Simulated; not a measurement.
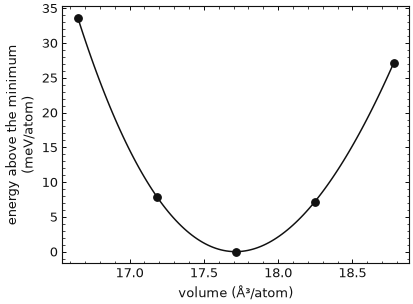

Plotted: energy above the minimum against volume for ScPt, space group Pm-3m (No. 221).

Cell as given: a = 3.284 Å, b = 3.284 Å, c = 3.284 Å, α = 90.00°, β = 90.00°, γ = 90.00°; 2 atoms.

Calculation: third-order Birch-Murnaghan fit to density functional energies at scaled volumes of the given relaxed cell, shape and atoms relaxed at each volume (as far as symmetry leaves them free); energies count from the fitted minimum; plane waves with PAW datasets, Γ-centred k mesh. Level: r2SCAN, no spin polarisation.

- wave cutoff: 500 eV
- k mesh: 14×14×14
- occupations: Gaussian
- smearing width: 0.1 eV

Tabulate the plotted points.

```csv
volume (Å³/atom),energy above the minimum (meV/atom)
16.652,33.6
17.183,7.9
17.715,0.0
18.246,7.2
18.778,27.1
```

Timing: 5 of the runs behind this (inputs of 2 atoms) took 6.7 to 38 s of wall time each (median 9.1 s), on one thread of Arm Neoverse V2. The hosts were shared with other jobs. The program was a development build.
